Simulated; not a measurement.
Geometry relaxation of Rh

The run: geometry relaxation of Rh (Immm, 2 atoms in the cell). Method and program: DFT PBEsol, scalar-relativistic, plane waves, PAW, no spin polarisation.

The structure derives from a Materials Project entry. It belongs to a series of runs on one base structure; here: uniaxial strain along a, b, c and atoms relaxed: -1.0 %. Figures and captions count atoms from 1; the log counts them from 0 in places.

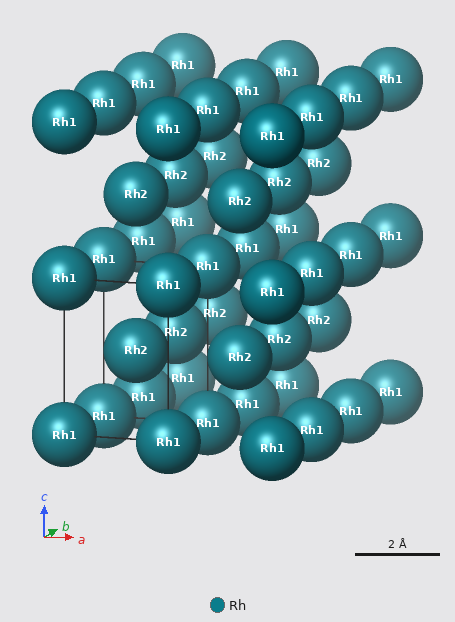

**Figure 1.** The input geometry (spheres-only view of the cell of the calculation, repeated 2 × 3 × 2, seen slightly off an axis; atoms are numbered from 1 in the order of the input).

## The input
```yaml
crystal:
  lattice:
    - [1.8711012739, 1.8711012739, 0.0]
    - [-1.89472629, 1.89472629, 0.0]
    - [0.0, 0.0, 3.7894525799]
  atoms:
    - { symbol: Rh, position: [0.0, 0.0, 0.0] }
    - { symbol: Rh, position: [0.5, 0.5, 0.5] }
basis:
  ecutwfc: 420
kpoints:
  mp_grid: { grid: [20, 20, 14] }
hamiltonian:
  xc: pbesol
scf:
  occupations: { method: gaussian, width: 0.1 }
output:
  forces: true
  stress: true
  eigenvalues: true
relax:
  adjacent_minimum: "off"
  f_tol: 0.008
  max_steps: 40
  cell: { stress_tol: 0.015, fix: [a, angles] }
```

Run on 1 thread of Intel Xeon (Sapphire Rapids), 32 GiB of memory available, shared host.

Launched with:
```bash
dft run input.yaml --threads 1 --pin off --max-ram 2560MiB --backend cpu --events-out ev --progress --plain --runs-dir out
```

## What the program printed
```
Engine: dft, x86_64-unknown-linux-gnu
Pseudopotentials: kind: paw
Pseudopotential: Rh, paw, valence charge 17, recommended cutoff 420 eV (normal), Rh.paw
Functional definition: PBEsol
  exchange = pbesol_x
  correlation = pbesol_c
Crystal: 2 atoms, lattice volume = 26.869 Å³
Basis set: ecut = 420 eV, 521 PW (Γ), exchange–correlation on 36×36×54 points (8 copies of the dense FFT grid, shifted against one another)
Bands: 21, of which v1, the nominal top of the filled ones, is band 17 counted from 1 (16 counted from 0)
Symmetry: 16 space group operations
Space group: Immm (ITA 71), of the structure as read, at distance tolerance 3.0e-5 Å
k-points: 968 of 5600
Non-local potential: Rh, projectors of the file, l = 0: 3, l = 1: 2, l = 2: 2, l = 3: 1
PAW form: soft (Blöchl's): semilocal exchange-correlation on the pseudo side does not see the compensation charge
PAW frozen core: Rh, regenerated for the run's functional, and the local potential with it (the file was generated under x = pbe(κ = 0.804, μ = 0.2195149727645171), c = pbe(β = 0.06672455060314922))
PAW one-centre angular grid: Rh, 590 points (default); XC on 64 Gauss nodes
Initial density: superposition of atomic densities (neutral atoms: chi_scale 0, normalization atom), corrected by the library's trained network
Initial wavefunctions: pseudopotential atomic-orbital guess
Functional: x = pbesol(κ = 0.804, μ = 0.12345679012345678), c = pbesol(β = 0.046)
SCF iter   1: F=—  HF=-12677.498911 eV  |F-HF|=—  |Δ(HF+E_count)|=         —  Δρ=9.60e-3  dr2=1.99e-2  ethr=1.77e-3  ⟨swp⟩=4.8  Hψ=79177  notcnv=0
preconditioner: auto → none  [metal: Δε(μ)=0.001 eV  Ē_g=7.755 eV  σ=0.100 eV  W_gap=0.00  n_scr=6 (ndim 8)  ℏωp=30.4 eV  f_vac=0.000  D(μ)=2.40/eV (n_scr^D=28)  sad-step TF]
SCF iter   2: F=—  HF=-12677.495990 eV  |F-HF|=—  |Δ(HF+E_count)|=   2.92e-3  Δρ=4.84e-3  dr2=5.04e-3  ethr=5.84e-5  ⟨swp⟩=2.1  Hψ=35614  notcnv=0
SCF iter   3: F=—  HF=-12677.494218 eV  |F-HF|=—  |Δ(HF+E_count)|=   1.77e-3  Δρ=4.00e-4  dr2=1.69e-5  ethr=1.48e-5  ⟨swp⟩=2.0  Hψ=28849  notcnv=0
SCF iter   4: F=—  HF=-12677.494180 eV  |F-HF|=—  |Δ(HF+E_count)|=   3.77e-5  Δρ=8.62e-5  dr2=4.32e-7  ethr=4.98e-8  ⟨swp⟩=2.3  Hψ=35003  notcnv=0
iter 5 did not close the SCF: its close was put off for the readings that it lacked (scf_convergence_deferred on its scf_iter line)
SCF iter   5: F=-12677.494180 eV  HF=-12677.494180 eV  |F-HF|=2.10e-8  |Δ(HF+E_count)|=   4.84e-8  Δρ=1.68e-5  dr2=3.30e-8  ethr=1.27e-9  ⟨swp⟩=2.9  Hψ=38872  notcnv=0
SCF iter   6: F=-12677.494180 eV  HF=-12677.494180 eV  |F-HF|=7.68e-10  |Δ(HF+E_count)|=   8.56e-9  Δρ=3.71e-6  dr2=1.25e-9  ethr=9.72e-11  ⟨swp⟩=2.3  Hψ=71069  notcnv=0
SCF 1 converged in 6 iterations: F = -12677.494180 eV  dr2 = 1.25e-9
  greatest PAW one-centre occupation: 1.000 electrons in one spin orbital (limit 2), on the Rh atom at site 1 (counted from 0), in its partial waves of l = 0
relax step   1: F+E_penalty+E_count = -12677.49417995 eV  Δ(F+E_penalty+E_count) = +0.000e0 eV  max|allowed force component| = 5.128e-30 eV/Å  Δτ_max = 0.0000 Å  P = +1.565 GPa  Ω = 26.869 Å³  fix = [a, alpha, beta, gamma]  reactions: a +4.818 GPa  (6 SCF iters, dr2 threshold 1.00e-7 eV, accepted)
Crystal: 2 atoms, lattice volume = 26.868 Å³
Initial density: handed on by an earlier stage of this run
Initial wavefunctions: those handed on with the density
iter 1 solved again at ethr=2.43e-7 eV; its pass at ethr=3.10e-3 eV (dr2=8.25e-5 eV) is discarded
SCF iter   1: F=—  HF=-12677.494388 eV  |F-HF|=—  |Δ(HF+E_count)|=         —  Δρ=4.80e-4  dr2=1.18e-5  ethr=2.43e-7  ⟨swp⟩=3.1  Hψ=107426  notcnv=0
preconditioner: auto → none  [metal: Δε(μ)=0.001 eV  Ē_g=7.755 eV  σ=0.100 eV  W_gap=0.00  n_scr=6 (ndim 8)  ℏωp=30.4 eV  f_vac=0.000  D(μ)=2.41/eV (n_scr^D=28)]
SCF iter   2: F=—  HF=-12677.494345 eV  |F-HF|=—  |Δ(HF+E_count)|=   4.26e-5  Δρ=1.95e-4  dr2=1.48e-6  ethr=3.48e-8  ⟨swp⟩=1.4  Hψ=25025  notcnv=0
iter 3 did not close the SCF: its close was put off for the readings that it lacked (scf_convergence_deferred on its scf_iter line)
SCF iter   3: F=-12677.494346 eV  HF=-12677.494346 eV  |F-HF|=3.52e-8  |Δ(HF+E_count)|=   4.10e-7  Δρ=4.38e-5  dr2=7.12e-8  ethr=4.34e-9  ⟨swp⟩=1.0  Hψ=20333  notcnv=0
iter 4 did not close the SCF: its close was put off for the readings that it lacked (scf_convergence_deferred on its scf_iter line)
SCF iter   4: F=-12677.494346 eV  HF=-12677.494346 eV  |F-HF|=1.56e-10  |Δ(HF+E_count)|=   3.82e-8  Δρ=2.62e-6  dr2=4.05e-10  ethr=2.09e-10  ⟨swp⟩=1.3  Hψ=23413  notcnv=0
iter 5 did not close the SCF: its close was put off for the readings that it lacked (scf_convergence_deferred on its scf_iter line)
SCF iter   5: F=-12677.494346 eV  HF=-12677.494346 eV  |F-HF|=1.82e-12  |Δ(HF+E_count)|=  5.64e-11  Δρ=6.71e-7  dr2=2.96e-11  ethr=1.19e-12  ⟨swp⟩=2.2  Hψ=36570  notcnv=0
SCF iter   6: F=-12677.494346 eV  HF=-12677.494346 eV  |F-HF|=5.46e-12  |Δ(HF+E_count)|=  1.82e-12  Δρ=9.47e-8  dr2=1.01e-12  ethr=1.00e-12  ⟨swp⟩=1.0  Hψ=44528  notcnv=0
SCF 2 converged in 6 iterations: F = -12677.494346 eV  dr2 = 1.01e-12
relax step   2: F+E_penalty+E_count = -12677.49434578 eV  Δ(F+E_penalty+E_count) = -1.658e-4 eV  max|allowed force component| = 9.861e-30 eV/Å  Δτ_max = 0.0000 Å  P = +1.572 GPa  Ω = 26.868 Å³  energy of the carried Pulay correction = +8.436e-7 eV  fix = [a, alpha, beta, gamma]  reactions: a +4.608 GPa  (6 SCF iters, dr2 threshold 2.00e-7 eV, accepted)
Crystal: 2 atoms, lattice volume = 26.870 Å³
iter 1 solved again at ethr=1.92e-8 eV; its pass at ethr=3.10e-3 eV (dr2=6.53e-6 eV) is discarded
SCF iter   1: F=—  HF=-12677.494416 eV  |F-HF|=—  |Δ(HF+E_count)|=         —  Δρ=1.36e-4  dr2=9.56e-7  ethr=1.92e-8  ⟨swp⟩=3.1  Hψ=106516  notcnv=0
preconditioner: auto → none  [metal: Δε(μ)=0.003 eV  Ē_g=7.754 eV  σ=0.100 eV  W_gap=0.01  n_scr=6 (ndim 8)  ℏωp=30.4 eV  f_vac=0.000  D(μ)=2.42/eV (n_scr^D=28)]
iter 2 did not close the SCF: its close was put off for the readings that it lacked (scf_convergence_deferred on its scf_iter line)
SCF iter   2: F=-12677.494374 eV  HF=-12677.494374 eV  |F-HF|=2.81e-8  |Δ(HF+E_count)|=   4.21e-5  Δρ=5.57e-5  dr2=1.21e-7  ethr=2.81e-9  ⟨swp⟩=1.3  Hψ=24560  notcnv=0
iter 3 did not close the SCF: its close was put off for the readings that it lacked (scf_convergence_deferred on its scf_iter line)
SCF iter   3: F=-12677.494374 eV  HF=-12677.494374 eV  |F-HF|=2.68e-9  |Δ(HF+E_count)|=   3.13e-8  Δρ=1.22e-5  dr2=5.58e-9  ethr=3.56e-10  ⟨swp⟩=1.0  Hψ=20330  notcnv=0
iter 4 did not close the SCF: its close was put off for the readings that it lacked (scf_convergence_deferred on its scf_iter line)
SCF iter   4: F=-12677.494374 eV  HF=-12677.494374 eV  |F-HF|=3.27e-11  |Δ(HF+E_count)|=   2.98e-9  Δρ=7.79e-7  dr2=5.26e-11  ethr=1.64e-11  ⟨swp⟩=1.3  Hψ=24794  notcnv=0
iter 5 did not close the SCF: its close was put off for the readings that it lacked (scf_convergence_deferred on its scf_iter line)
SCF iter   5: F=-12677.494374 eV  HF=-12677.494374 eV  |F-HF|=1.82e-12  |Δ(HF+E_count)|=  1.82e-12  Δρ=2.27e-7  dr2=4.69e-12  ethr=1.00e-12  ⟨swp⟩=1.5  Hψ=23558  notcnv=0
SCF iter   6: F=-12677.494374 eV  HF=-12677.494374 eV  |F-HF|=0.00e0  |Δ(HF+E_count)|=  1.82e-12  Δρ=5.15e-8  dr2=2.31e-13  ethr=1.00e-12  ⟨swp⟩=1.0  Hψ=44528  notcnv=0
SCF 3 converged in 6 iterations: F = -12677.494374 eV  dr2 = 2.31e-13
relax step   3: F+E_penalty+E_count = -12677.49437440 eV  Δ(F+E_penalty+E_count) = -2.862e-5 eV  max|allowed force component| = 3.629e-29 eV/Å  Δτ_max = 0.0000 Å  P = +1.547 GPa  Ω = 26.870 Å³  energy of the carried Pulay correction = -5.857e-7 eV  fix = [a, alpha, beta, gamma]  reactions: a +4.654 GPa  (6 SCF iters, dr2 threshold 2.00e-7 eV, accepted)
Initial wavefunctions: pseudopotential atomic-orbital guess (no wavefunctions were taken with the density)
iter 1 solved again at ethr=2.23e-8 eV; its pass at ethr=3.10e-3 eV (dr2=7.58e-6 eV) is discarded
SCF iter   1: F=—  HF=-12677.494417 eV  |F-HF|=—  |Δ(HF+E_count)|=         —  Δρ=5.97e-6  dr2=1.52e-9  ethr=2.23e-8  ⟨swp⟩=3.2  Hψ=138568  notcnv=0
preconditioner: auto → none  [metal: Δε(μ)=0.003 eV  Ē_g=7.754 eV  σ=0.100 eV  W_gap=0.02  n_scr=6 (ndim 8)  ℏωp=30.4 eV  f_vac=0.000  D(μ)=2.42/eV (n_scr^D=28)]
SCF iter   2: F=—  HF=-12677.494375 eV  |F-HF|=—  |Δ(HF+E_count)|=   4.21e-5  Δρ=2.17e-6  dr2=2.15e-10  ethr=4.47e-12  ⟨swp⟩=3.1  Hψ=47153  notcnv=0
SCF iter   3: F=—  HF=-12677.494375 eV  |F-HF|=—  |Δ(HF+E_count)|=  1.56e-10  Δρ=1.05e-6  dr2=3.24e-11  ethr=1.00e-12  ⟨swp⟩=1.9  Hψ=27521  notcnv=0
iter 4 did not close the SCF: its close was put off for the readings that it lacked (scf_convergence_deferred on its scf_iter line)
SCF iter   4: F=-12677.494375 eV  HF=-12677.494375 eV  |F-HF|=3.64e-12  |Δ(HF+E_count)|=  5.82e-11  Δρ=1.71e-7  dr2=1.65e-12  ethr=1.00e-12  ⟨swp⟩=1.0  Hψ=20328  notcnv=0
iter 5 did not close the SCF: its close was put off for the readings that it lacked (scf_convergence_deferred on its scf_iter line)
SCF iter   5: F=-12677.494375 eV  HF=-12677.494375 eV  |F-HF|=0.00e0  |Δ(HF+E_count)|=  3.64e-12  Δρ=2.45e-8  dr2=3.61e-14  ethr=1.00e-12  ⟨swp⟩=1.0  Hψ=20328  notcnv=0
iter 6 did not close the SCF: its close was put off for the readings that it lacked (scf_convergence_deferred on its scf_iter line)
SCF iter   6: F=-12677.494375 eV  HF=-12677.494375 eV  |F-HF|=3.64e-12  |Δ(HF+E_count)|=    0.00e0  Δρ=3.65e-9  dr2=1.83e-15  ethr=1.00e-12  ⟨swp⟩=1.0  Hψ=20328  notcnv=0
iter 7 did not close the SCF: its close was put off for the readings that it lacked (scf_convergence_deferred on its scf_iter line)
SCF iter   7: F=-12677.494375 eV  HF=-12677.494375 eV  |F-HF|=0.00e0  |Δ(HF+E_count)|=    0.00e0  Δρ=1.02e-9  dr2=5.02e-17  ethr=1.00e-12  ⟨swp⟩=1.0  Hψ=20328  notcnv=0
SCF iter   8: F=-12677.494375 eV  HF=-12677.494375 eV  |F-HF|=1.82e-12  |Δ(HF+E_count)|=    0.00e0  Δρ=3.95e-10  dr2=2.34e-17  ethr=1.00e-12  ⟨swp⟩=1.9  Hψ=48899  notcnv=0
SCF 4 converged in 8 iterations: F = -12677.494375 eV  dr2 = 2.34e-17
relax step   4: F+E_penalty+E_count = -12677.49437503 eV  Δ(F+E_penalty+E_count) = -6.229e-7 eV  max|allowed force component| = 3.165e-29 eV/Å  Δτ_max = 0.0000 Å  P = +1.547 GPa  Ω = 26.870 Å³  fix = [a, alpha, beta, gamma]  reactions: a +4.654 GPa  stress off target by 9.16e-3 GPa on what of the cell is left free  SCF on the basis re-selected at this cell (its energy is not comparable with the rows above)  (8 SCF iters)
```

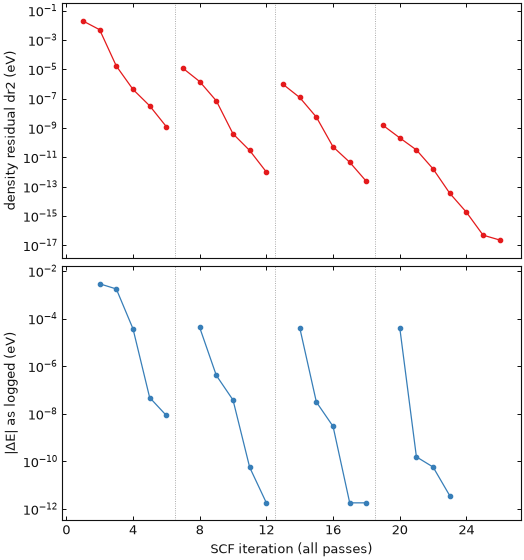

**Figure 2.** Convergence of the self-consistent field: density residual dr2 and size of the energy change against the SCF iteration. The dotted lines part the SCF passes of the relaxation: geometry steps, rejected trials and re-solves on a re-selected basis. The passes take 6, 6, 6 and 8 iterations.

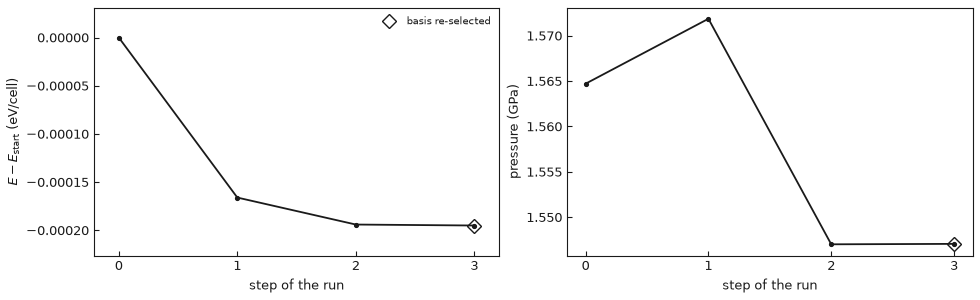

**Figure 3.** Progress of the relaxation, step by step (the first geometry is step 0 here and step 1 in the log). After 2 geometry steps the energy has fallen by 0.2 meV per cell of the calculation. All forces vanish by symmetry, so only the cell relaxes. The pressure goes from 1.56 to 1.55 GPa. The atoms keep their places relative to the cell (all moves are under 0.005 Å). Among the contacts that change: Rh1–Rh1 2.680 → 2.674 Å. The space group stays Immm (No. 71). A last SCF at the same geometry on a re-selected plane-wave basis shifts the energy by next to nothing (0.0 meV per cell of the calculation). (Atoms are counted from 1 in the order of the input.)

```
basis re-selected at this cell: Δ(F+E_penalty+E_count) = -6.229e-7 eV, ΔP = +0.000 GPa vs the last step (what re-selecting the basis moved, of the pressure what is left beyond the Pulay correction that the steps carried, after the strain that the cell walked since its last selection, with what the two solves' SCF thresholds leave and, on support functions, any second-order correction that the steps lacked; it is no measure of the basis error at this ecutwfc). This SCF's stress stands 9.16e-3 GPa from its target on what of the cell is left free (relax.cell.stress_tol is 1.50e-2 GPa) and its largest allowed force component is 3.17e-29 eV/Å (relax.f_tol is 8.00e-3 eV/Å): within both
SCF converged after 8 iterations
Free energy (F): -12677.494375 eV
Harris-Foulkes:  -12677.494375 eV  (|F-HF|=1.82e-12)
Internal energy: -12677.482300 eV  (E = F + TS)
E sigma→0 (E₀):  -12677.488337 eV
Entropy (-TS):   -0.012075 eV (-6.038 meV/atom)
Fermi energy:    22.912353 eV
--- Per-component energies (eV) ---
  E_band       = -155.316772
  E_kinetic    = 1147.857579
  E_local      = -3070.235389  (includes V_loc(G=0)·N_el)
  E_nonlocal   = 712.542819
  E_hartree    = 1077.252731
  E_xc         = -441.860496
  E_vxc        = -556.781842  (∫ρ·V_xc dr)
  E_paw        = -7047.621301  (= ΣΔE_a)
  E_vpaw       = -543.206987  (= ΣTr[D̂ρ^β])
  E_aug_tail   = 0.001585  (compensation charges beyond the density's cutoff)
  E_ewald      = -5055.972228
  E_core_change = 0.552399  (= ΣΔE_core)
  E_smearing   = -0.012075  (= −TS)
  E_closure    = 0.000000  (closes the sum)
  Σ components = -12677.494375   (vs F -12677.494375, Δ=0.00e0)
--- Forces (eV/Å), atoms counted from 1 ---
  atom   1  Rh    -0.00000000    -0.00000000     0.00000000
  atom   2  Rh     0.00000000    -0.00000000     0.00000000
  max |Σ_I F_I| component: 3.93e-28 eV/Å
--- Stress (GPa, compression-positive) ---
        2.322621       2.331778       0.000000
        2.331778       2.322621       0.000000
        0.000000       0.000000      -0.004053
  P = ⅓ Tr σ = 1.5471 GPa (15.471 kbar)
--- Band table (eV; the first three rows and the last of 968) ---
  k-point 0: bands = ["-55.9741", "-55.8105", "-24.1822", "-23.7200", "-23.7053", "-23.4329", "-23.4311", "-23.4260", "14.6881", "16.3407", "16.7234", "19.6290", "19.6699", "19.8056", "21.8311", "21.9561", "23.5037", "23.9418", "23.9480", "25.9890", "35.2433"]
  k-point 1: bands = ["-55.9720", "-55.8126", "-24.1734", "-23.7164", "-23.7019", "-23.4430", "-23.4348", "-23.4295", "14.7580", "16.3790", "16.7527", "19.5821", "19.7070", "19.8417", "21.7791", "21.9735", "23.4820", "23.8589", "23.8609", "25.7068", "35.5785"]
  k-point 2: bands = ["-55.9660", "-55.8187", "-24.1474", "-23.7059", "-23.6917", "-23.4725", "-23.4457", "-23.4400", "14.9643", "16.4900", "16.8399", "19.4459", "19.8176", "19.9495", "21.6291", "22.0252", "23.4183", "23.6143", "23.6240", "24.9742", "36.4613"]
  k-point 967: bands = ["-55.8052", "-55.8052", "-23.9819", "-23.9819", "-23.9415", "-23.9415", "-23.7292", "-23.7292", "17.6533", "17.6533", "18.9106", "18.9106", "18.9932", "18.9932", "21.6449", "21.6449", "24.0011", "24.0011", "32.6301", "32.6301", "32.6504"]
--- Relaxed structure (3 steps of the walk, 3 accepted, 1 SCFs on fresh bases) ---
  F+E_penalty+E_count = -12677.49437503 eV   max|allowed force component| = 3.165e-29 eV/Å   (the final SCF, on the basis selected at the relaxed cell)
  cell:  # Å, volume = 26.8699 Å³
    - [1.8711012739, 1.8711012739, 0.0]
    - [-1.8910346725281866, 1.8910346725281866, 0.0]
    - [0.0, 0.0, 3.796991489775914]
  atoms:
    - { symbol: Rh, position: [0.0, 0.0, 0.0] }
    - { symbol: Rh, position: [0.5000000000000001, 0.5000000000000001, 0.5] }
```

## Trajectory as extended XYZ (Å, eV, eV/Å), 4 frames, from step=1 to step=4
```
2
Lattice="1.8711 1.8711 0.0000 -1.8947 1.8947 0.0000 0.0000 0.0000 3.7895" Properties=species:S:1:pos:R:3:forces:R:3 step=1 energy=-12677.49418 pressure_GPa=1.56
Rh    0.0000    0.0000    0.0000    0.0000   0.0000   0.0000
Rh   -0.0118    1.8829    1.8947    0.0000   0.0000   0.0000
2
Lattice="1.8711 1.8711 0.0000 -1.8895 1.8895 0.0000 0.0000 0.0000 3.7998" Properties=species:S:1:pos:R:3:forces:R:3 step=2 energy=-12677.49435 pressure_GPa=1.57
Rh    0.0000    0.0000    0.0000    0.0000   0.0000   0.0000
Rh   -0.0092    1.8803    1.8999    0.0000   0.0000   0.0000
2
Lattice="1.8711 1.8711 0.0000 -1.8910 1.8910 0.0000 0.0000 0.0000 3.7970" Properties=species:S:1:pos:R:3:forces:R:3 step=3 energy=-12677.49437 pressure_GPa=1.55
Rh    0.0000    0.0000    0.0000    0.0000   0.0000   0.0000
Rh   -0.0100    1.8811    1.8985    0.0000   0.0000   0.0000
2
Lattice="1.8711 1.8711 0.0000 -1.8910 1.8910 0.0000 0.0000 0.0000 3.7970" Properties=species:S:1:pos:R:3:forces:R:3 step=4 energy=-12677.49438 pressure_GPa=1.55
Rh    0.0000    0.0000    0.0000    0.0000   0.0000   0.0000
Rh   -0.0100    1.8811    1.8985    0.0000   0.0000   0.0000
```

## Results in brief

- outcome: converged
- space group (tolerance 0.01 Å): Immm (71)
- electrons treated: 34
- free energy: −12677.4944 eV
- Fermi energy: 22.912 eV
- gap on the k-point mesh: none (metallic)
- pressure: 1.55 GPa
- final volume: 26.87 Å³
- largest force (length of the vector) at the end: under 0.001 eV/Å
- final cell: a = 2.646 Å, b = 2.674 Å, c = 3.797 Å, α = 90.00°, β = 90.00°, γ = 90.00°
- wall time: 79 s
- peak memory: 0.78 GiB
